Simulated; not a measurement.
Ga$_{12}$H$_{2}$SeN$_{12}$: geometry relaxation (part 1 of 5)

System: Ga$_{12}$H$_{2}$SeN$_{12}$ (slab, 27 atoms in the cell).
Method: DFT PBE+D3(BJ), scalar-relativistic, plane waves, PAW, no spin polarisation.

The structure derives from an entry of the Crystallography Open Database. The input holds or restrains some coordinates. It belongs to a series of runs on one base structure; here: 1 H2Se a cell, donor, over a top N site.

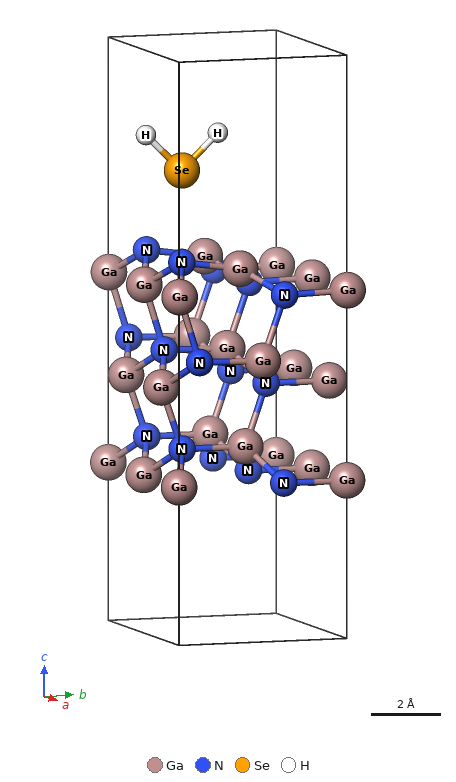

*The input geometry (ball-and-stick view of the cell of the calculation, with the vacuum cut short, seen slightly off an axis).*

Input file
```yaml
crystal:
  lattice:
    - [6.3931260411, 0.0, 0.0]
    - [0.0, 5.20857103, 0.0]
    - [0.0, 0.0, 25.5400778214]
  atoms:
    - { symbol: Ga, position: [0.5, 0.0008110332, 0.3132331881] }
    - { symbol: Ga, position: [0.0, 0.0008110332, 0.3132331881] }
    - { symbol: "N", position: [0.5, 0.6241889668, 0.3132331881] }
    - { symbol: "N", position: [0.0, 0.6241889668, 0.3132331881] }
    - { symbol: Ga, position: [0.75, 0.5008110332, 0.3493633936] }
    - { symbol: Ga, position: [0.25, 0.5008110332, 0.3493633936] }
    - { symbol: "N", position: [0.75, 0.1241889668, 0.3493633936] }
    - { symbol: "N", position: [0.25, 0.1241889668, 0.3493633936] }
    - { symbol: Ga, position: [0.75, 0.0008110332, 0.4216238046] }
    - { symbol: Ga, position: [0.25, 0.0008110332, 0.4216238046] }
    - { symbol: "N", position: [0.75, 0.6241889668, 0.4216238046] }
    - { symbol: "N", position: [0.25, 0.6241889668, 0.4216238046] }
    - { symbol: Ga, position: [0.0, 0.4985576276, 0.4556500539] }
    - { symbol: Ga, position: [0.5, 0.4985576276, 0.4556500539] }
    - { symbol: "N", position: [0.0, 0.1230416541, 0.4567541809] }
    - { symbol: "N", position: [0.5, 0.1230416541, 0.4567541809] }
    - { symbol: Ga, position: [0.0, 0.0043178432, 0.5333008973] }
    - { symbol: Ga, position: [0.5, 0.0043178432, 0.5333008973] }
    - { symbol: "N", position: [0.0, 0.6288801688, 0.5307727156] }
    - { symbol: "N", position: [0.5, 0.6288801688, 0.5307727156] }
    - { symbol: Ga, position: [0.25, 0.4696438624, 0.5553208518] }
    - { symbol: Ga, position: [0.75, 0.4696438624, 0.5553208518] }
    - { symbol: "N", position: [0.25, 0.1227596428, 0.5652941318] }
    - { symbol: "N", position: [0.75, 0.1227596428, 0.5652941318] }
    - { symbol: Se, position: [0.75, 0.1227596428, 0.6717934158] }
    - { symbol: H, position: [0.7386603091, -0.08644897, 0.7141073041] }
    - { symbol: H, position: [0.7613396909, 0.3319682557, 0.7141073041] }
basis:
  ecutwfc: 420
kpoints:
  mp_grid: { grid: [3, 3, 1] }
hamiltonian:
  xc: pbe
  dispersion: d3bj
scf:
  occupations: { method: gaussian, width: 0.05 }
output:
  forces: true
  eigenvalues: true
  write_density: true
  write_potential: true
  elf: true
  volumetric_format: npy
relax:
  adjacent_minimum: "off"
  f_tol: 0.04
  max_steps: 100
  constraints: [{ sites: [0, 1, 2, 3, 4, 5, 6, 7, 8, 9, 10, 11] }]
efield:
  axis: 3
  dipole_correction: true
  ramp_width: 0.04
```

Run as:
```bash
dft run input.yaml --threads 4 --pin off --max-ram 10240MiB --backend cpu --events-out ev --progress --plain --runs-dir out
```

The program's output
```
Engine: dft, aarch64-unknown-linux-gnu
Pseudopotentials: kind: paw
Pseudopotential: Ga, paw, valence charge 13, recommended cutoff 420 eV (normal), Ga.paw
Pseudopotential: N, paw, valence charge 5, recommended cutoff 420 eV (normal), N.paw
Pseudopotential: Se, paw, valence charge 16, recommended cutoff 420 eV (normal), Se.paw
Pseudopotential: H, paw, valence charge 1, recommended cutoff 420 eV (normal), H.paw
Functional definition: PBE
  parameter kappa = 0.804
  parameter beta = 0.06672455060314922
  exchange = pbe_x(kappa = kappa, mu = beta*pi^2/3)
  correlation = pbe_c(beta = beta)
Crystal: 27 atoms, lattice volume = 850.460 Å³
Basis set: ecut = 420 eV, 16657 PW (Γ), exchange–correlation on 90×72×360 points (8 copies of the dense FFT grid, shifted against one another)
Bands: 144, of which v1, the nominal top of the filled ones, is band 117 counted from 1 (116 counted from 0)
Symmetry: 1 space group operations
Space group: P1 (ITA 1), of the structure as read, at distance tolerance 9.5e-5 Å
k-points: 5 of 9 (time reversal used)
Non-local potential: Ga, projectors of the file, l = 0: 2, l = 1: 2, l = 2: 3, l = 3: 1
Non-local potential: N, projectors of the file, l = 0: 2, l = 1: 2, l = 2: 1
Non-local potential: Se, projectors of the file, l = 0: 2, l = 1: 2, l = 2: 3, l = 3: 1
Non-local potential: H, projectors of the file, l = 0: 2, l = 1: 1
PAW form: soft (Blöchl's): semilocal exchange-correlation on the pseudo side does not see the compensation charge
PAW one-centre angular grid: Ga, 590 points (default); XC on 64 Gauss nodes
PAW one-centre angular grid: N, 110 points (default); XC on 64 Gauss nodes
PAW one-centre angular grid: Se, 590 points (default); XC on 64 Gauss nodes
PAW one-centre angular grid: H, 110 points (default); XC on 64 Gauss nodes
Initial density: superposition of atomic densities (neutral atoms: chi_scale 0, normalization atom), corrected by the library's trained network
Initial wavefunctions: pseudopotential atomic-orbital guess
Functional: x = pbe(κ = 0.804, μ = 0.2195149727645171), c = pbe(β = 0.06672455060314922)
SCF iter   1: F=—  HF=-55512.517597 eV  |F-HF|=—  |Δ(HF+E_count)|=         —  Δρ=2.25e-3  dr2=1.79e-1  ethr=1.77e-3  p=0.036 e·Å  D=7.72e-3 V/Å  ΔV_dip=-0.20 eV  dr2_dipole=2.38e-2  V_vac-E_F(+/−)=4.38/4.58 eV  ⟨swp⟩=6.6  Hψ=2869  notcnv=0  defer=76
efield: sawtooth ramp at fractional position 0.9937 (placed from the atoms, in the widest stretch of the axis that holds none; the zero of the levels goes with the place), width 0.0400; the density the first Hamiltonian is built on has a dipole p = 0.036 e·Å; the dipole correction subtracts the counter field D = 7.72e-3 V/Å, which shifts the + side's vacuum level by -0.20 eV against the − side's; the planar-averaged density in the ramp window peaks in size at 2.5e-5 e/Å³
preconditioner: auto → Resta (q_TF=auto, 2.200 Å⁻¹)  ε∞=2.6  [insulator: Δε(μ)=0.619 eV  Ē_g=15.228 eV  σ=0.050 eV  W_gap=1.00  n_scr=150 (ndim 8)  ℏωp=19.1 eV  f_vac=0.587  D(μ)=0.00/eV (n_scr^D=0)  ε∞_Penn≈2.6  vacuum switching on, ρ_ref=1.7e-2 e/Å³]
SCF iter   2: F=—  HF=-55512.493183 eV  |F-HF|=—  |Δ(HF+E_count)|=   2.44e-2  Δρ=1.48e-3  dr2=2.45e-2  ethr=7.66e-5  p=-0.081 e·Å  D=-1.73e-2 V/Å  ΔV_dip=0.44 eV  dr2_dipole=2.21e-3  V_vac-E_F(+/−)=5.11/4.67 eV  ⟨swp⟩=2.0  Hψ=990  notcnv=0  defer=115
SCF iter   3: F=—  HF=-55512.491910 eV  |F-HF|=—  |Δ(HF+E_count)|=   1.27e-3  Δρ=6.14e-4  dr2=3.61e-3  ethr=1.05e-5  p=-0.058 e·Å  D=-1.24e-2 V/Å  ΔV_dip=0.32 eV  dr2_dipole=3.65e-4  V_vac-E_F(+/−)=5.01/4.69 eV  ⟨swp⟩=2.0  Hψ=998  notcnv=0  defer=115
SCF iter   4: F=—  HF=-55512.492610 eV  |F-HF|=—  |Δ(HF+E_count)|=   7.00e-4  Δρ=3.13e-4  dr2=9.35e-4  ethr=1.54e-6  p=-0.068 e·Å  D=-1.45e-2 V/Å  ΔV_dip=0.37 eV  dr2_dipole=1.41e-5  V_vac-E_F(+/−)=5.06/4.69 eV  ⟨swp⟩=2.4  Hψ=1006  notcnv=0  defer=115
SCF iter   5: F=—  HF=-55512.492978 eV  |F-HF|=—  |Δ(HF+E_count)|=   3.68e-4  Δρ=1.34e-4  dr2=1.87e-4  ethr=3.99e-7  p=-0.068 e·Å  D=-1.45e-2 V/Å  ΔV_dip=0.37 eV  dr2_dipole=7.35e-6  V_vac-E_F(+/−)=5.08/4.71 eV  ⟨swp⟩=2.6  Hψ=867  notcnv=0  defer=115
SCF iter   6: F=-55512.493006 eV  HF=-55512.493006 eV  |F-HF|=6.44e-7  |Δ(HF+E_count)|=   2.80e-5  Δρ=4.84e-5  dr2=2.00e-5  ethr=1.71e-8  p=-0.070 e·Å  D=-1.48e-2 V/Å  ΔV_dip=0.38 eV  dr2_dipole=3.46e-8  V_vac-E_F(+/−)=5.09/4.71 eV  ⟨swp⟩=25.4  Hψ=8480  notcnv=0
SCF 1 converged in 6 iterations: F = -55512.493006 eV  dr2 = 2.00e-5
  greatest PAW one-centre occupation: 1.000 electrons in one spin orbital (limit 2), on the Se atom at site 24 (counted from 0), in its partial waves of l = 2
relax step   1: F+E_penalty+E_count = -55512.49300618 eV  Δ(F+E_penalty+E_count) = +0.000e0 eV  max|allowed force component| = 1.588e0 eV/Å  Δτ_max = 0.0000 Å  (6 SCF iters, dr2 threshold 4.00e-5 eV, accepted)
Initial density: handed on by an earlier stage of this run
Initial wavefunctions: those handed on with the density
iter 1 solved again at ethr=6.61e-5 eV; its pass at ethr=3.10e-3 eV (dr2=1.55e-1 eV) is discarded
SCF iter   1: F=—  HF=-55512.715871 eV  |F-HF|=—  |Δ(HF+E_count)|=         —  Δρ=5.52e-3  dr2=1.60e-1  ethr=6.61e-5  p=-0.070 e·Å  D=-1.48e-2 V/Å  ΔV_dip=0.38 eV  dr2_dipole=2.69e-4  V_vac-E_F(+/−)=5.10/4.72 eV  ⟨swp⟩=2.0  Hψ=2480  notcnv=0  defer=103
efield: sawtooth ramp at fractional position 0.9937 (handed on by an earlier solve), width 0.0400; the density the first Hamiltonian is built on has a dipole p = -0.070 e·Å; the dipole correction subtracts the counter field D = -1.48e-2 V/Å, which shifts the + side's vacuum level by +0.38 eV against the − side's; the planar-averaged density in the ramp window peaks in size at 6.8e-6 e/Å³
preconditioner: auto → Resta (q_TF=auto, 2.200 Å⁻¹)  ε∞=2.5  [insulator: Δε(μ)=0.716 eV  Ē_g=15.388 eV  σ=0.050 eV  W_gap=1.00  n_scr=150 (ndim 8)  ℏωp=19.1 eV  f_vac=0.587  D(μ)=0.00/eV (n_scr^D=0)  ε∞_Penn≈2.5  vacuum switching on, ρ_ref=1.7e-2 e/Å³]
SCF iter   2: F=—  HF=-55512.689125 eV  |F-HF|=—  |Δ(HF+E_count)|=   2.67e-2  Δρ=2.64e-3  dr2=3.09e-2  ethr=6.61e-5  p=-0.057 e·Å  D=-1.21e-2 V/Å  ΔV_dip=0.31 eV  dr2_dipole=3.86e-4  V_vac-E_F(+/−)=5.02/4.71 eV  ⟨swp⟩=2.0  Hψ=866  notcnv=0  defer=103
SCF iter   3: F=—  HF=-55512.687954 eV  |F-HF|=—  |Δ(HF+E_count)|=   1.17e-3  Δρ=1.12e-3  dr2=1.15e-2  ethr=1.32e-5  p=-0.016 e·Å  D=-3.48e-3 V/Å  ΔV_dip=0.09 eV  dr2_dipole=2.17e-4  V_vac-E_F(+/−)=4.81/4.73 eV  ⟨swp⟩=2.0  Hψ=1207  notcnv=0  defer=103
SCF iter   4: F=—  HF=-55512.686333 eV  |F-HF|=—  |Δ(HF+E_count)|=   1.62e-3  Δρ=3.69e-4  dr2=1.26e-3  ethr=4.92e-6  p=-0.020 e·Å  D=-4.28e-3 V/Å  ΔV_dip=0.11 eV  dr2_dipole=7.44e-5  V_vac-E_F(+/−)=4.82/4.71 eV  ⟨swp⟩=2.0  Hψ=1345  notcnv=0  defer=115
SCF iter   5: F=-55512.686294 eV  HF=-55512.686278 eV  |F-HF|=1.61e-5  |Δ(HF+E_count)|=   5.57e-5  Δρ=9.10e-5  dr2=6.73e-5  ethr=4.27e-8  p=-0.015 e·Å  D=-3.11e-3 V/Å  ΔV_dip=0.08 eV  dr2_dipole=1.16e-6  V_vac-E_F(+/−)=4.79/4.71 eV  ⟨swp⟩=23.2  Hψ=8688  notcnv=0
SCF 2 converged in 5 iterations: F = -55512.686294 eV  dr2 = 6.73e-5
relax step   2: F+E_penalty+E_count = -55512.68629382 eV  Δ(F+E_penalty+E_count) = -1.933e-1 eV  max|allowed force component| = 3.959e-1 eV/Å  Δτ_max = 0.1945 Å  (5 SCF iters, dr2 threshold 1.00e-4 eV, accepted)
[... from here on the SCF iterations and repeated set-up lines of each step are left out, up to the last step ...]
SCF 3 converged in 7 iterations: F = -55512.745620 eV  dr2 = 1.93e-6
relax step   3: F+E_penalty+E_count = -55512.74561952 eV  Δ(F+E_penalty+E_count) = -5.933e-2 eV  max|allowed force component| = 7.611e-2 eV/Å  Δτ_max = 0.1930 Å  (7 SCF iters, dr2 threshold 9.80e-6 eV, accepted)
SCF 4 converged in 9 iterations: F = -55512.772050 eV  dr2 = 3.69e-8
relax step   4: F+E_penalty+E_count = -55512.77205043 eV  Δ(F+E_penalty+E_count) = -2.643e-2 eV  max|allowed force component| = 8.039e-2 eV/Å  Δτ_max = 0.1945 Å  (9 SCF iters, accepted)
SCF 5 converged in 9 iterations: F = -55512.784141 eV  dr2 = 3.82e-8
relax step   5: F+E_penalty+E_count = -55512.78414070 eV  Δ(F+E_penalty+E_count) = -1.209e-2 eV  max|allowed force component| = 8.886e-2 eV/Å  Δτ_max = 0.2000 Å  (9 SCF iters, accepted)
SCF 6 converged in 5 iterations: F = -55512.791368 eV  dr2 = 6.22e-6
relax step   6: F+E_penalty+E_count = -55512.79136844 eV  Δ(F+E_penalty+E_count) = -7.228e-3 eV  max|allowed force component| = 5.097e-2 eV/Å  Δτ_max = 0.0863 Å  (5 SCF iters, dr2 threshold 7.90e-6 eV, accepted)
SCF 7 converged in 9 iterations: F = -55512.800123 eV  dr2 = 1.93e-8
relax step   7: F+E_penalty+E_count = -55512.80012333 eV  Δ(F+E_penalty+E_count) = -8.755e-3 eV  max|allowed force component| = 2.078e-1 eV/Å  Δτ_max = 0.1925 Å  (9 SCF iters, accepted)
SCF 8 converged in 6 iterations: F = -55512.821914 eV  dr2 = 1.23e-5
relax step   8: F+E_penalty+E_count = -55512.82191424 eV  Δ(F+E_penalty+E_count) = -2.179e-2 eV  max|allowed force component| = 1.140e-1 eV/Å  Δτ_max = 0.2000 Å  (6 SCF iters, dr2 threshold 1.42e-5 eV, accepted)
SCF 9 converged in 7 iterations: F = -55512.841645 eV  dr2 = 1.04e-6
relax step   9: F+E_penalty+E_count = -55512.84164454 eV  Δ(F+E_penalty+E_count) = -1.973e-2 eV  max|allowed force component| = 2.496e-1 eV/Å  Δτ_max = 0.2000 Å  (7 SCF iters, dr2 threshold 3.91e-6 eV, accepted)
SCF 10 converged in 6 iterations: F = -55512.859219 eV  dr2 = 3.11e-6
relax step  10: F+E_penalty+E_count = -55512.85921896 eV  Δ(F+E_penalty+E_count) = -1.757e-2 eV  max|allowed force component| = 3.127e-1 eV/Å  Δτ_max = 0.1953 Å  (6 SCF iters, dr2 threshold 1.88e-5 eV, accepted)
SCF 11 converged in 5 iterations: F = -55512.884223 eV  dr2 = 1.89e-5
relax step  11: F+E_penalty+E_count = -55512.88422348 eV  Δ(F+E_penalty+E_count) = -2.500e-2 eV  max|allowed force component| = 3.053e-1 eV/Å  Δτ_max = 0.1943 Å  (5 SCF iters, dr2 threshold 9.78e-5 eV, accepted)
SCF 12 converged in 5 iterations: F = -55512.910724 eV  dr2 = 1.34e-5
relax step  12: F+E_penalty+E_count = -55512.91072404 eV  Δ(F+E_penalty+E_count) = -2.650e-2 eV  max|allowed force component| = 1.751e-1 eV/Å  Δτ_max = 0.1949 Å  (5 SCF iters, dr2 threshold 8.89e-5 eV, accepted)
SCF 13 converged in 6 iterations: F = -55512.939336 eV  dr2 = 5.72e-6
relax step  13: F+E_penalty+E_count = -55512.93933640 eV  Δ(F+E_penalty+E_count) = -2.861e-2 eV  max|allowed force component| = 1.493e-1 eV/Å  Δτ_max = 0.1953 Å  (6 SCF iters, dr2 threshold 1.01e-5 eV, accepted)
SCF 14 converged in 6 iterations: F = -55512.966170 eV  dr2 = 1.84e-6
relax step  14: F+E_penalty+E_count = -55512.96617020 eV  Δ(F+E_penalty+E_count) = -2.683e-2 eV  max|allowed force component| = 1.224e-1 eV/Å  Δτ_max = 0.1949 Å  (6 SCF iters, dr2 threshold 7.33e-6 eV, accepted)
SCF 15 converged in 6 iterations: F = -55512.995087 eV  dr2 = 4.23e-6
relax step  15: F+E_penalty+E_count = -55512.99508670 eV  Δ(F+E_penalty+E_count) = -2.892e-2 eV  max|allowed force component| = 1.198e-1 eV/Å  Δτ_max = 0.1996 Å  (6 SCF iters, dr2 threshold 1.01e-5 eV, accepted)
SCF 16 converged in 6 iterations: F = -55513.023680 eV  dr2 = 4.70e-6
relax step  16: F+E_penalty+E_count = -55513.02368007 eV  Δ(F+E_penalty+E_count) = -2.859e-2 eV  max|allowed force component| = 1.046e-1 eV/Å  Δτ_max = 0.1950 Å  (6 SCF iters, dr2 threshold 9.64e-6 eV, accepted)
SCF 17 converged in 6 iterations: F = -55513.055694 eV  dr2 = 6.38e-6
relax step  17: F+E_penalty+E_count = -55513.05569422 eV  Δ(F+E_penalty+E_count) = -3.201e-2 eV  max|allowed force component| = 1.085e-1 eV/Å  Δτ_max = 0.1955 Å  (6 SCF iters, dr2 threshold 8.35e-6 eV, accepted)
SCF 18 converged in 8 iterations: F = -55513.092729 eV  dr2 = 1.29e-7
relax step  18: F+E_penalty+E_count = -55513.09272875 eV  Δ(F+E_penalty+E_count) = -3.703e-2 eV  max|allowed force component| = 7.234e-2 eV/Å  Δτ_max = 0.1970 Å  (8 SCF iters, dr2 threshold 8.98e-6 eV, accepted)
SCF 19 converged in 9 iterations: F = -55513.132073 eV  dr2 = 2.10e-8
relax step  19: F+E_penalty+E_count = -55513.13207348 eV  Δ(F+E_penalty+E_count) = -3.934e-2 eV  max|allowed force component| = 9.310e-2 eV/Å  Δτ_max = 0.1950 Å  (9 SCF iters, dr2 threshold 2.33e-6 eV, accepted)
SCF 20 converged in 9 iterations: F = -55513.179264 eV  dr2 = 2.51e-8
relax step  20: F+E_penalty+E_count = -55513.17926376 eV  Δ(F+E_penalty+E_count) = -4.719e-2 eV  max|allowed force component| = 1.050e-1 eV/Å  Δτ_max = 0.1950 Å  (9 SCF iters, dr2 threshold 3.85e-6 eV, accepted)
SCF 21 converged in 6 iterations: F = -55513.212446 eV  dr2 = 6.66e-6
relax step  21: F+E_penalty+E_count = -55513.21244629 eV  Δ(F+E_penalty+E_count) = -3.318e-2 eV  max|allowed force component| = 1.774e-1 eV/Å  Δτ_max = 0.1563 Å  (6 SCF iters, dr2 threshold 1.10e-5 eV, accepted)
SCF 22 converged in 6 iterations: F = -55513.276543 eV  dr2 = 1.49e-5
relax step  22: F+E_penalty+E_count = -55513.27654329 eV  Δ(F+E_penalty+E_count) = -6.410e-2 eV  max|allowed force component| = 1.487e-1 eV/Å  Δτ_max = 0.1952 Å  (6 SCF iters, dr2 threshold 3.15e-5 eV, accepted)
SCF 23 converged in 6 iterations: F = -55513.331770 eV  dr2 = 8.20e-6
relax step  23: F+E_penalty+E_count = -55513.33177047 eV  Δ(F+E_penalty+E_count) = -5.523e-2 eV  max|allowed force component| = 1.507e-1 eV/Å  Δτ_max = 0.1953 Å  (6 SCF iters, dr2 threshold 1.55e-5 eV, accepted)
SCF 24 converged in 6 iterations: F = -55513.396026 eV  dr2 = 1.39e-5
relax step  24: F+E_penalty+E_count = -55513.39602614 eV  Δ(F+E_penalty+E_count) = -6.426e-2 eV  max|allowed force component| = 2.100e-1 eV/Å  Δτ_max = 0.1950 Å  (6 SCF iters, dr2 threshold 1.60e-5 eV, accepted)
SCF 25 converged in 5 iterations: F = -55513.445564 eV  dr2 = 2.62e-5
relax step  25: F+E_penalty+E_count = -55513.44556350 eV  Δ(F+E_penalty+E_count) = -4.954e-2 eV  max|allowed force component| = 2.751e-1 eV/Å  Δτ_max = 0.1949 Å  (5 SCF iters, dr2 threshold 4.41e-5 eV, accepted)
SCF 26 converged in 5 iterations: F = -55513.494221 eV  dr2 = 4.05e-5
relax step  26: F+E_penalty+E_count = -55513.49422089 eV  Δ(F+E_penalty+E_count) = -4.866e-2 eV  max|allowed force component| = 2.296e-1 eV/Å  Δτ_max = 0.1949 Å  (5 SCF iters, dr2 threshold 7.57e-5 eV, accepted)
SCF 27 converged in 6 iterations: F = -55513.532102 eV  dr2 = 7.72e-6
relax step  27: F+E_penalty+E_count = -55513.53210227 eV  Δ(F+E_penalty+E_count) = -3.788e-2 eV  max|allowed force component| = 1.549e-1 eV/Å  Δτ_max = 0.2000 Å  (6 SCF iters, dr2 threshold 3.67e-5 eV, accepted)
SCF 28 converged in 6 iterations: F = -55513.556811 eV  dr2 = 5.09e-6
relax step  28: F+E_penalty+E_count = -55513.55681072 eV  Δ(F+E_penalty+E_count) = -2.471e-2 eV  max|allowed force component| = 2.348e-1 eV/Å  Δτ_max = 0.1923 Å  (6 SCF iters, dr2 threshold 1.09e-5 eV, accepted)
SCF 29 converged in 6 iterations: F = -55513.576442 eV  dr2 = 7.37e-6
relax step  29: F+E_penalty+E_count = -55513.57644184 eV  Δ(F+E_penalty+E_count) = -1.963e-2 eV  max|allowed force component| = 8.528e-2 eV/Å  Δτ_max = 0.1926 Å  (6 SCF iters, dr2 threshold 2.51e-5 eV, accepted)
SCF 30 converged in 8 iterations: F = -55513.582553 eV  dr2 = 3.71e-8
relax step  30: F+E_penalty+E_count = -55513.58255282 eV  Δ(F+E_penalty+E_count) = -6.111e-3 eV  max|allowed force component| = 1.601e-1 eV/Å  Δτ_max = 0.1975 Å  (8 SCF iters, accepted)
SCF 31 converged in 6 iterations: F = -55513.579709 eV  dr2 = 2.08e-6
relax step  31: F+E_penalty+E_count = -55513.57970929 eV  Δ(F+E_penalty+E_count) = +2.844e-3 eV  max|allowed force component| = 2.768e-1 eV/Å  Δτ_max = 0.1070 Å  (6 SCF iters, dr2 threshold 3.38e-6 eV, rejected (line search))
SCF 32 converged in 8 iterations: F = -55513.584876 eV  dr2 = 1.79e-8
relax step  32: F+E_penalty+E_count = -55513.58487646 eV  Δ(F+E_penalty+E_count) = -2.324e-3 eV  max|allowed force component| = 3.673e-2 eV/Å  Δτ_max = 0.0513 Å  (8 SCF iters, accepted)
```

The PBE+D3(BJ) relaxation behind this (27 atoms in its input) took 21 min on 4 threads of Arm Neoverse V1, with a peak memory of 2.6 GiB. The host was shared with other jobs. The program was a development build.
